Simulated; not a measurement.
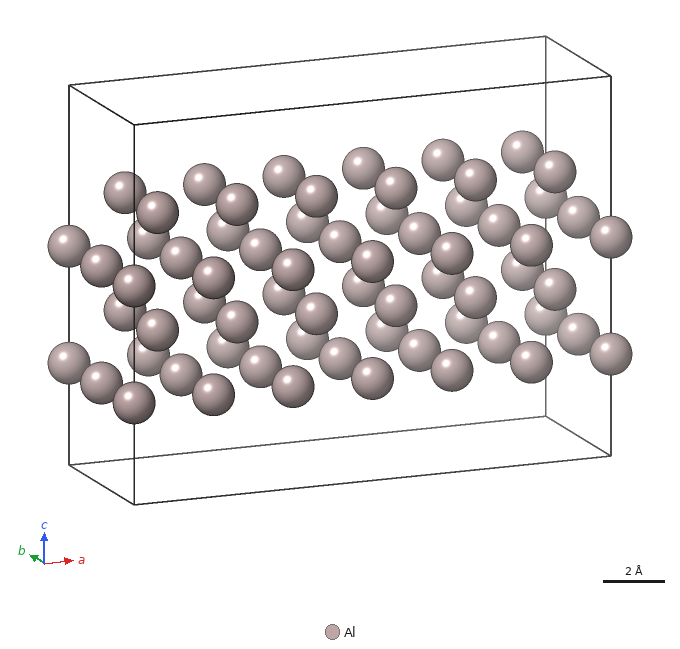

The structure (spheres-only view of the 1 × 2 repeat of the cell, with the vacuum cut short, seen slightly off an axis). An atom can appear more than once, as a periodic image.

**Single-point calculation, with input and output: Al**

System: Al (slab, 24 atoms in the cell).
Method: DFT, PBE, plane waves, PAW, no spin polarisation.

The structure derives from an entry of the Crystallography Open Database.

Input
```yaml
crystal:
  lattice:
    - [17.146449216, 0.0, 0.0]
    - [0.0, 2.857741536, 0.0]
    - [0.0, 0.0, 20.0829136759]
  atoms:
    - { symbol: Al, position: [0.0, 0.0, 0.0746903574] }
    - { symbol: Al, position: [0.0833333333, 0.5, 0.1753096426] }
    - { symbol: Al, position: [0.1666666667, 1.0, 0.0746903574] }
    - { symbol: Al, position: [0.25, 0.5, 0.1753096426] }
    - { symbol: Al, position: [0.3333333333, 1.0, 0.0746903574] }
    - { symbol: Al, position: [0.4166666667, 0.5, 0.1753096426] }
    - { symbol: Al, position: [0.5, 1.0, 0.0746903574] }
    - { symbol: Al, position: [0.5833333333, 0.5, 0.1753096426] }
    - { symbol: Al, position: [0.6666666667, 1.0, 0.0746903574] }
    - { symbol: Al, position: [0.75, 0.5, 0.1753096426] }
    - { symbol: Al, position: [0.8333333333, 0.0, 0.0746903574] }
    - { symbol: Al, position: [0.9166666667, 0.5, 0.1753096426] }
    - { symbol: Al, position: [0.0, 0.0, 0.2748183927] }
    - { symbol: Al, position: [0.0833333333, 0.5, 0.3764222588] }
    - { symbol: Al, position: [0.1666666667, 1.0, 0.2748183927] }
    - { symbol: Al, position: [0.25, 0.5, 0.3764222588] }
    - { symbol: Al, position: [0.3333333333, 1.0, 0.2748183927] }
    - { symbol: Al, position: [0.4166666667, 0.5, 0.3764222588] }
    - { symbol: Al, position: [0.5, 1.0, 0.2748183927] }
    - { symbol: Al, position: [0.5833333333, 0.5, 0.3764222588] }
    - { symbol: Al, position: [0.6666666667, 1.0, 0.2748183927] }
    - { symbol: Al, position: [0.75, 0.5, 0.3764222588] }
    - { symbol: Al, position: [0.8333333333, 0.0, 0.2748183927] }
    - { symbol: Al, position: [0.9166666667, 0.5, 0.3764222588] }
basis:
  ecutwfc: 420
  precision: f64
kpoints:
  mp_grid: { grid: [2, 12, 1] }
hamiltonian:
  xc: pbe
scf:
  occupations: { method: gaussian, width: 0.1 }
  eigensolver: { kind: davidson }
output:
  forces: true
  eigenvalues: true
efield:
  axis: 3
  dipole_correction: true
  ramp_width: 0.04
```

Run on 4 threads of Intel Xeon @ 2.50GHz (Skylake/Cascade Lake), 189 GiB of memory available, shared host.

Command:
```bash
dft run input.yaml --threads 4 --pin off --max-ram 11264MiB --backend cpu --events-out ev --progress --plain --runs-dir out
```

What the program printed
```
Engine: dft, x86_64-unknown-linux-gnu
Pseudopotentials: kind: paw
Pseudopotential: Al, paw, valence charge 3, recommended cutoff 420 eV (normal), Al.paw
Functional definition: PBE
  parameter kappa = 0.804
  parameter beta = 0.06672455060314922
  exchange = pbe_x(kappa = kappa, mu = beta*pi^2/3)
  correlation = pbe_c(beta = beta)
Crystal: 24 atoms, lattice volume = 984.065 Å³
Basis set: ecut = 420 eV, 19267 PW (Γ), exchange–correlation on 240×40×270 points (8 copies of the dense FFT grid, shifted against one another)
Bands: 60, of which v1, the nominal top of the filled ones, is band 36 counted from 1 (35 counted from 0)
Symmetry: 24 space group operations
Space group: P4mm (ITA 99), of the structure as read, at distance tolerance 9.9e-5 Å
k-points: 14 of 24
Non-local potential: Al, projectors of the file, l = 0: 2, l = 1: 2, l = 2: 1
PAW form: soft (Blöchl's): semilocal exchange-correlation on the pseudo side does not see the compensation charge
PAW one-centre angular grid: Al, 110 points (default); XC on 64 Gauss nodes
Initial density: superposition of atomic densities (neutral atoms: chi_scale 0, normalization atom), corrected by the library's trained network
Initial wavefunctions: pseudopotential atomic-orbital guess
Functional: x = pbe(κ = 0.804, μ = 0.2195149727645171), c = pbe(β = 0.06672455060314922)
SCF iter   1: F=—  HF=-12894.321064 eV  |F-HF|=—  |Δ(HF+E_count)|=         —  Δρ=1.69e-3  dr2=3.77e-1  ethr=1.77e-3  p=-0.001 e·Å  D=-9.98e-5 V/Å  ΔV_dip=0.00 eV  dr2_dipole=9.53e-4  V_vac-E_F(+/−)=4.18/4.17 eV  ⟨swp⟩=12.4  Hψ=5548  notcnv=1
efield: sawtooth ramp at fractional position 0.7056 (placed from the atoms, in the widest stretch of the axis that holds none; the zero of the levels goes with the place), width 0.0400; the density the first Hamiltonian is built on has a dipole p = -0.001 e·Å; the dipole correction subtracts the counter field D = -9.98e-5 V/Å, which shifts the + side's vacuum level by +0.00 eV against the − side's; the planar-averaged density in the ramp window peaks in size at 9.4e-5 e/Å³
preconditioner: auto → LDOS  [insulator: Δε(μ)=0.111 eV  Ē_g=6.223 eV  σ=0.100 eV  W_gap=0.50  n_scr=86 (ndim 8)  ℏωp=10.0 eV  f_vac=0.457  D(μ)=13.98/eV (n_scr^D=70)  ε∞_Penn≈3.6  β→1.0]
iter 2 solved again at ethr=4.38e-5 eV; its pass at ethr=5.23e-4 eV (dr2=3.15e-2 eV) is discarded
SCF iter   2: F=—  HF=-12894.291426 eV  |F-HF|=—  |Δ(HF+E_count)|=   2.96e-2  Δρ=5.75e-4  dr2=2.26e-2  ethr=4.38e-5  p=0.001 e·Å  D=1.67e-4 V/Å  ΔV_dip=-0.00 eV  dr2_dipole=2.43e-5  V_vac-E_F(+/−)=4.28/4.28 eV  ⟨swp⟩=6.9  Hψ=3575  notcnv=0  defer=10
eigensolver tolerance schedule: the retry pair's looser diagonalisation over-reported the residual by 0.40 of it (diagonalisation noise at 0.45 of the residual, at the tolerance the schedule requests for it); recorded, not acted on — ethr = c·dr2/N_el stays at c = 1.0e-1
SCF iter   3: F=—  HF=-12894.290536 eV  |F-HF|=—  |Δ(HF+E_count)|=   8.90e-4  Δρ=1.01e-4  dr2=8.93e-4  ethr=3.14e-5  p=0.002 e·Å  D=3.19e-4 V/Å  ΔV_dip=-0.01 eV  dr2_dipole=2.90e-5  V_vac-E_F(+/−)=4.27/4.28 eV  ⟨swp⟩=3.9  Hψ=1504  notcnv=0  defer=10
SCF iter   4: F=—  HF=-12894.290885 eV  |F-HF|=—  |Δ(HF+E_count)|=   3.49e-4  Δρ=4.57e-5  dr2=2.40e-4  ethr=1.24e-6  p=0.002 e·Å  D=3.29e-4 V/Å  ΔV_dip=-0.01 eV  dr2_dipole=3.35e-7  V_vac-E_F(+/−)=4.27/4.28 eV  ⟨swp⟩=5.2  Hψ=2075  notcnv=0  defer=7
SCF iter   5: F=—  HF=-12894.290874 eV  |F-HF|=—  |Δ(HF+E_count)|=   1.19e-5  Δρ=1.89e-5  dr2=4.20e-5  ethr=3.34e-7  p=0.002 e·Å  D=3.49e-4 V/Å  ΔV_dip=-0.01 eV  dr2_dipole=3.52e-7  V_vac-E_F(+/−)=4.27/4.28 eV  ⟨swp⟩=4.3  Hψ=1440  notcnv=0  defer=7
SCF iter   6: F=—  HF=-12894.292373 eV  |F-HF|=—  |Δ(HF+E_count)|=   1.50e-3  Δρ=2.82e-6  dr2=5.23e-7  ethr=5.83e-8  p=0.002 e·Å  D=3.49e-4 V/Å  ΔV_dip=-0.01 eV  dr2_dipole=3.71e-10  V_vac-E_F(+/−)=4.27/4.28 eV  ⟨swp⟩=4.3  Hψ=1622  notcnv=0  defer=5
SCF iter   7: F=—  HF=-12894.292374 eV  |F-HF|=—  |Δ(HF+E_count)|=   1.25e-6  Δρ=2.35e-6  dr2=1.02e-6  ethr=7.27e-10  p=0.002 e·Å  D=3.51e-4 V/Å  ΔV_dip=-0.01 eV  dr2_dipole=1.55e-9  V_vac-E_F(+/−)=4.27/4.28 eV  ⟨swp⟩=5.6  Hψ=2536  notcnv=0  defer=5
SCF iter   8: F=-12894.292374 eV  HF=-12894.292374 eV  |F-HF|=3.82e-9  |Δ(HF+E_count)|=   9.36e-8  Δρ=4.70e-7  dr2=1.14e-8  ethr=7.27e-10  p=0.002 e·Å  D=3.48e-4 V/Å  ΔV_dip=-0.01 eV  dr2_dipole=1.01e-10  V_vac-E_F(+/−)=4.27/4.28 eV  ⟨swp⟩=3.5  Hψ=1497  notcnv=0  defer=4
the search or the solves at the SCF's close seem to have found levels that the self-consistency loop had missed (the run counts 2). By its estimate they hold under 1e-12 electrons; where the run keeps them, the occupations were computed again with them
SCF 1 converged in 8 iterations: F = -12894.292374 eV  dr2 = 1.14e-8
  Residual-converged pass: ⟨swp⟩=4.3  Hψ=1952  notcnv=0  max |occ|·‖R‖ = 6.5e-6 eV (tolerance 6.7e-6 eV)  dr2=2.19e-8  dr2_onsite=5.33e-10  max |Δocc| = 1.8e-8
  greatest PAW one-centre occupation: 0.476 electrons in one spin orbital (limit 2), on the Al atom at site 23 (counted from 0), in its partial waves of l = 0
```

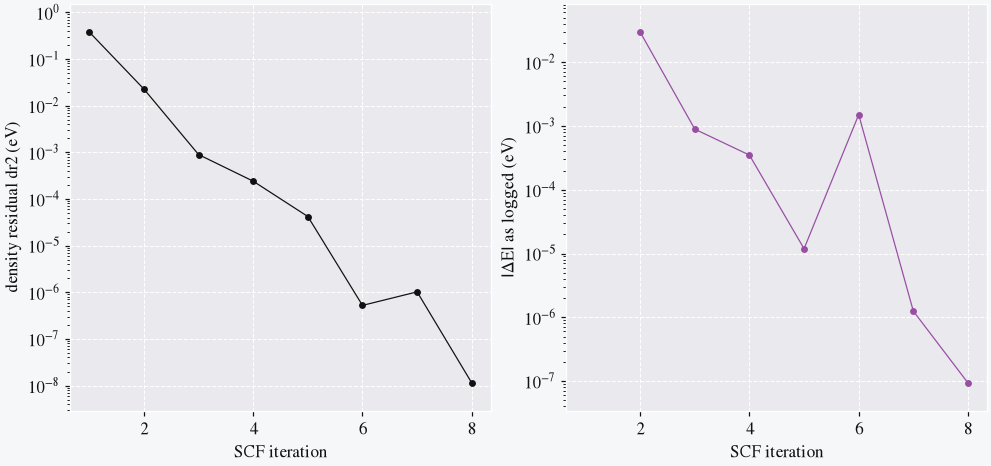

Convergence of the self-consistent field: density residual dr2 and size of the energy change against the SCF iteration. The residual falls almost steadily, with no more than small rises.

```
SCF converged after 8 iterations
Free energy (F): -12894.292374 eV
Harris-Foulkes:  -12894.292374 eV  (|F-HF|=3.82e-9)
Internal energy: -12894.212624 eV  (E = F + TS)
E sigma→0 (E₀):  -12894.252499 eV
Entropy (-TS):   -0.079750 eV (-3.323 meV/atom)
Fermi energy:    0.712823 eV
Dipole field:    D = 0.000343 V/Å  (p = 0.001866 e·Å, saw-weighted, corrected)
Work function:   Φ+ = 4.2693 eV   Φ− = 4.2762 eV
Levels:          The Fermi level and band energies are counted from a zero that moves with the ramp; work functions are not
--- Per-component energies (eV) ---
  E_band       = -242.396436
  E_kinetic    = 516.647748
  E_local      = -11205.964683  (includes V_loc(G=0)·N_el)
  E_nonlocal   = 252.173136
  E_hartree    = 5476.868987
  E_xc         = -936.475836
  E_vxc        = -671.807641  (∫ρ·V_xc dr)
  E_paw        = -11215.112148  (= ΣΔE_a)
  E_vpaw       = -87.184805  (= ΣTr[D̂ρ^β])
  E_aug_tail   = -0.000052  (compensation charges beyond the density's cutoff)
  E_efield     = 0.000000  (sawtooth field / dipole correction)
  E_vefield    = 0.000122  (∫n·V_field dr)
  E_ewald      = 4217.650222
  E_smearing   = -0.079750  (= −TS)
  E_closure    = -0.000000  (closes the sum)
  Σ components = -12894.292374   (vs F -12894.292374, Δ=0.00e0)
--- Forces (eV/Å), atoms counted from 1 ---
  atom   1  Al     0.00000000    -0.00000000    -0.02851037
  atom   2  Al     0.00000000    -0.00000000     0.02284520
  atom   3  Al    -0.00000000     0.00000000    -0.02851037
  atom   4  Al     0.00000000     0.00000000     0.02284520
  atom   5  Al     0.00000000     0.00000000    -0.02851037
  atom   6  Al     0.00000000     0.00000000     0.02284520
  atom   7  Al     0.00000000     0.00000000    -0.02851037
  atom   8  Al     0.00000000     0.00000000     0.02284520
  atom   9  Al     0.00000000    -0.00000000    -0.02851037
  atom  10  Al     0.00000000    -0.00000000     0.02284520
  atom  11  Al     0.00000000     0.00000000    -0.02851037
  atom  12  Al     0.00000000    -0.00000000     0.02284520
  atom  13  Al    -0.00000000    -0.00000000     0.01954432
  atom  14  Al     0.00000000    -0.00000000    -0.01387789
  atom  15  Al     0.00000000    -0.00000000     0.01954432
  atom  16  Al     0.00000000    -0.00000000    -0.01387789
  atom  17  Al     0.00000000     0.00000000     0.01954432
  atom  18  Al     0.00000000     0.00000000    -0.01387789
  atom  19  Al     0.00000000    -0.00000000     0.01954432
  atom  20  Al     0.00000000     0.00000000    -0.01387789
  atom  21  Al     0.00000000     0.00000000     0.01954432
  atom  22  Al    -0.00000000     0.00000000    -0.01387789
  atom  23  Al     0.00000000     0.00000000     0.01954432
  atom  24  Al     0.00000000     0.00000000    -0.01387789
  max |Σ_I F_I| component: 7.57e-6 eV/Å
--- Band table (eV; the first three rows and the last of 14) ---
  k-point 0: bands = ["-9.9342", "-9.4333", "-9.4333", "-8.5440", "-8.0470", "-8.0470", "-7.9411", "-7.9411", "-6.5665", "-6.5665", "-6.4242", "-5.9325", "-5.9325", "-5.4936", "-5.4876", "-4.4685", "-4.4685", "-4.1300", "-4.1250", "-3.5835", "-3.0954", "-3.0954", "-2.1336", "-2.1336", "-2.0768", "-2.0683", "-1.6417", "-1.6417", "-1.2623", "-0.8020", "-0.8020", "-0.7976", "-0.7976", "0.6034", "0.6034", "0.7343", "0.7398", "1.2662", "1.2662", "1.9941", "1.9941", "2.1845", "2.7421", "2.7421", "3.0494", "3.0579", "3.3545", "3.3545", "4.0864", "4.1166", "4.1166", "4.1210", "4.1210", "4.5956", "4.5956", "5.2010", "5.3578", "5.3578", "5.4525", "5.7119"]
  k-point 1: bands = ["-9.8088", "-9.3083", "-9.3083", "-8.4196", "-7.9230", "-7.9230", "-7.8175", "-7.8175", "-6.4438", "-6.4438", "-6.3011", "-5.8098", "-5.8098", "-5.3725", "-5.3666", "-4.3471", "-4.3471", "-4.0097", "-4.0046", "-3.4612", "-2.9736", "-2.9736", "-2.0193", "-2.0193", "-1.9580", "-1.9497", "-1.5210", "-1.5210", "-1.1458", "-0.6884", "-0.6884", "-0.6812", "-0.6812", "0.7191", "0.7191", "0.8506", "0.8562", "1.3766", "1.3766", "2.0701", "2.0701", "2.2965", "2.8258", "2.8258", "3.1638", "3.1723", "3.4125", "3.4125", "4.2090", "4.2197", "4.2197", "4.2231", "4.2231", "4.3725", "4.7131", "4.7131", "5.2750", "5.2750", "5.3301", "5.4081"]
  k-point 2: bands = ["-9.4333", "-8.9341", "-8.9341", "-8.0470", "-7.5516", "-7.5516", "-7.4473", "-7.4473", "-6.0763", "-6.0763", "-5.9325", "-5.4424", "-5.4424", "-5.0105", "-5.0045", "-3.9836", "-3.9836", "-3.6502", "-3.6449", "-3.0954", "-2.6094", "-2.6094", "-1.6819", "-1.6819", "-1.6030", "-1.5949", "-1.1610", "-1.1610", "-0.7976", "-0.3540", "-0.3540", "-0.3327", "-0.3327", "1.0645", "1.0645", "1.1974", "1.2031", "1.6996", "1.6996", "1.9225", "1.9225", "1.9941", "2.7421", "2.8954", "2.8954", "3.2088", "3.2088", "3.3545", "3.5042", "3.5128", "3.7224", "3.7224", "4.0355", "4.0355", "4.5205", "4.5205", "4.5956", "4.6661", "4.6661", "4.7658"]
  k-point 13: bands = ["-5.3725", "-5.3725", "-5.3666", "-5.3666", "-4.4113", "-4.4113", "-4.4052", "-4.4052", "-4.0097", "-4.0097", "-4.0046", "-4.0046", "-3.0559", "-3.0559", "-3.0504", "-3.0504", "-2.5672", "-2.5672", "-2.5625", "-2.5625", "-1.9580", "-1.9580", "-1.9497", "-1.9497", "-1.2430", "-1.2430", "-1.2384", "-1.2384", "-1.0165", "-1.0165", "-1.0087", "-1.0087", "0.5966", "0.5966", "0.6103", "0.6103", "0.7664", "0.7664", "0.7722", "0.7722", "0.8506", "0.8506", "0.8562", "0.8562", "1.7656", "1.7656", "1.7714", "1.7714", "1.9814", "1.9814", "1.9930", "1.9930", "3.1638", "3.1638", "3.1723", "3.1723", "3.4052", "3.4052", "3.4122", "3.4122"]
```

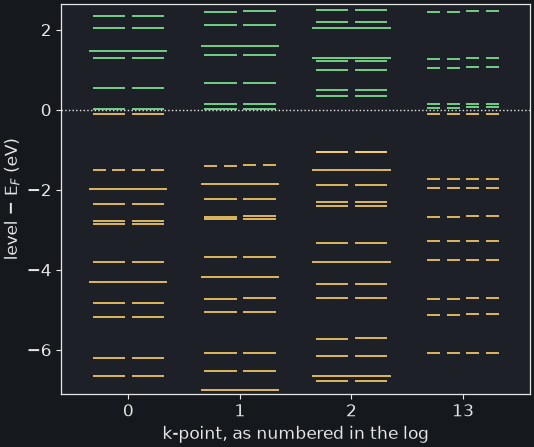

Kohn–Sham levels near the Fermi level (dotted) at the few k-points that the log prints; levels within 0.02 eV of each other stand side by side. The system is metallic on the full mesh.

Summary

- outcome: converged
- electrons treated: 72
- free energy: −12894.2924 eV
- Fermi energy: 0.713 eV
- gap on the k-point mesh: none (metallic)
- largest force (length of the vector): 0.029 eV/Å
- wall time: 75 s (CPU time 3.9 min)
- peak memory: 1.6 GiB

Settings noted for this run: scf.eigensolver.kind set to davidson; basis.precision set to f64.
